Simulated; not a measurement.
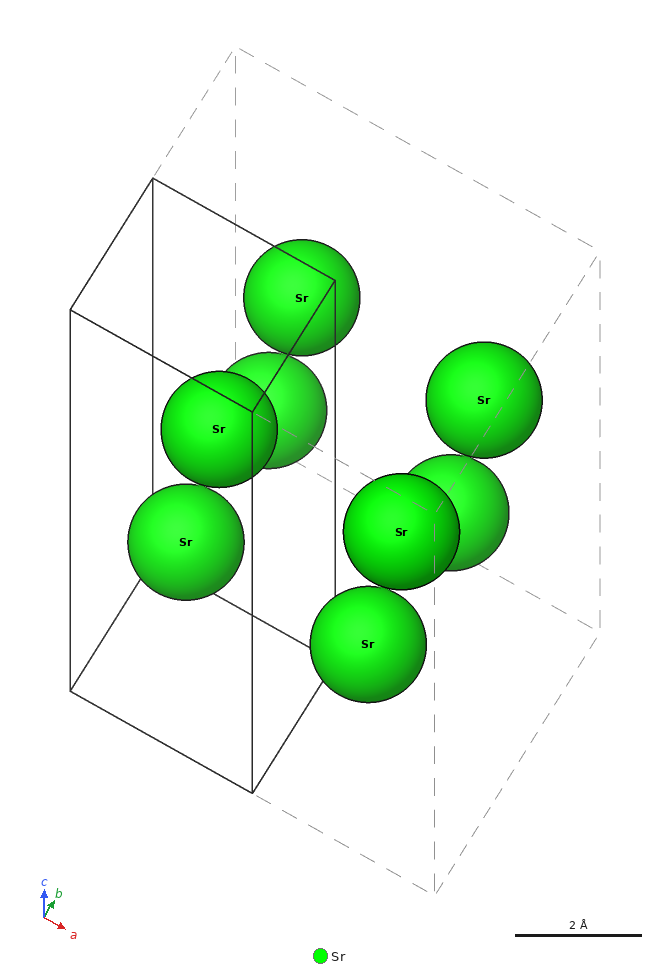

This spheres-only model is shown from a general direction. A block of 2×2×1 cells is shown, with one conventional unit cell in solid outline. Cell: a = 4.310 Å, b = 4.310 Å, c = 7.050 Å, α = 90.00°, β = 90.00°, γ = 120.00°.

The element is strontium. It takes space group P6_3/mmc (No. 194) on a primitive hexagonal lattice. Among the common structure types it is hexagonal close-packed (Mg type). The cell holds two atoms. The coordination shell of Sr holds twelve Sr in an anticuboctahedral arrangement at about 4.3 Å.

The model was built from a structure as deposited in the Crystallography Open Database. Earlier steps of the study may have refined or changed the cell and positions. It went into a calculation with the program.

Timing: a run of the LDA single point behind this (2 atoms in its input) took 1.3 s of wall time on one thread of Arm Neoverse V2, with a peak memory of 0.29 GiB. The host was shared, and the program was a development build.
